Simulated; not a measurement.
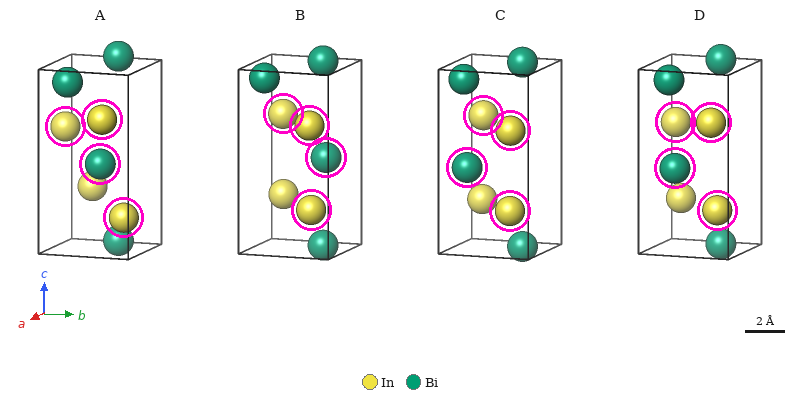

4 geometries from a converged minimum-energy path of a defect cell of composition In$_{4}$Bi$_{3}$ with a Bi vacancy (7 atoms in the cell), shuffled. A spheres-only model of the simulation cell (origin moved), seen slightly off an axis. The atoms that move most are ringed.

These are results of DFT, PAW plane waves, PBE, not measurements. Settings: plane-wave cutoff 420 eV; k-point mesh 3 × 3 × 2; Gaussian smearing 0.1 eV; 5 movable images; climbing image; force threshold 0.05 eV/Å; iteration limit 40.

Which frame is the top of the path?

Answer. A. In order along the path, whose images run from 0 to 6: C (image 0, 0.000 eV), D (image 1, +0.015 eV), A (image 3, +0.282 eV), B (image 6, 0.000 eV). A Bi atom travels furthest, 3.25 Å from end to end, roughly along [−1 1 0], on a path that bends up to 0.55 Å away from the straight line. At the highest image its nearest neighbour (In) is 3.09 Å away, against 3.12 Å at the start, and the surrounding atoms stand up to 1.10 Å off the mean of their end positions.

Limits of the set-up: the k-point mesh may be coarse for a cell with partly filled bands; the periodic images lie only 4.9 Å apart, so the values are limited by the cell's size.

Cost: 2.1 min on 4 threads of AMD EPYC 9R45 96-Core Processor (Zen 5) (shared host), peak memory 1.4 GiB.
